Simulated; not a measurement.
System: ZnSe, space group F-43m (No. 216).

Structure:
```xyz
2
Lattice="0.0000 2.8353 2.8353 2.8353 0.0000 2.8353 2.8353 2.8353 0.0000" Properties=species:S:1:pos:R:3 pbc="T T T"
Zn    0.0000    0.0000    0.0000
Se    4.2529    4.2529    4.2529
```

Computed with an electronic-structure code: optical phonons of an insulator on the approach to the zone centre along x, y and z with the field of polar modes, imaginary frequencies are negative; plane waves with PAW datasets. Level: PBEsol, no spin polarisation.

| setting | value |
| --- | --- |
| wave cutoff | 420 eV |
| k mesh | 8×8×8 |
| occupations | fixed |
| volume relative to the relaxed cell | 1.02 |

What does the calculation give for the polar optical modes, transverse and longitudinal, approaching the zone centre along x?

The transverse (TO, twofold) lines lie at 201.8 and the longitudinal (LO) ones at 240.1 cm⁻¹, the same along x, y and z by the cubic symmetry.

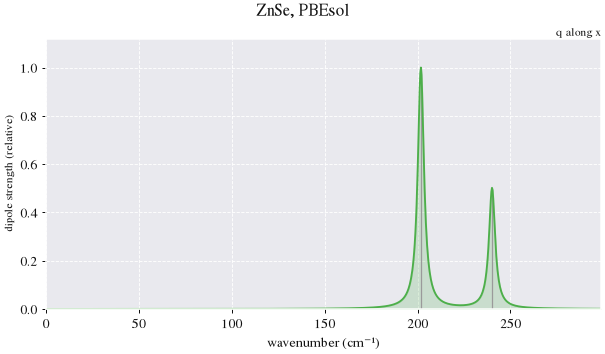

Lines are broadened by Lorentzians of 4 cm⁻¹ full width; the spectrum is scaled to its strongest line.

Limits of the calculation: response not fully shown to be converged on the k mesh.

Cost: the PBEsol phonon run behind this needed 54 s on one thread of Intel Xeon Platinum 8488C (Sapphire Rapids), with a peak memory of 0.78 GiB. Command: `dft run input.yaml --threads 1 --pin off --max-ram 3072MiB --backend cpu --events-out ev --progress --plain --runs-dir out`. The host was shared, and the program was a development build.
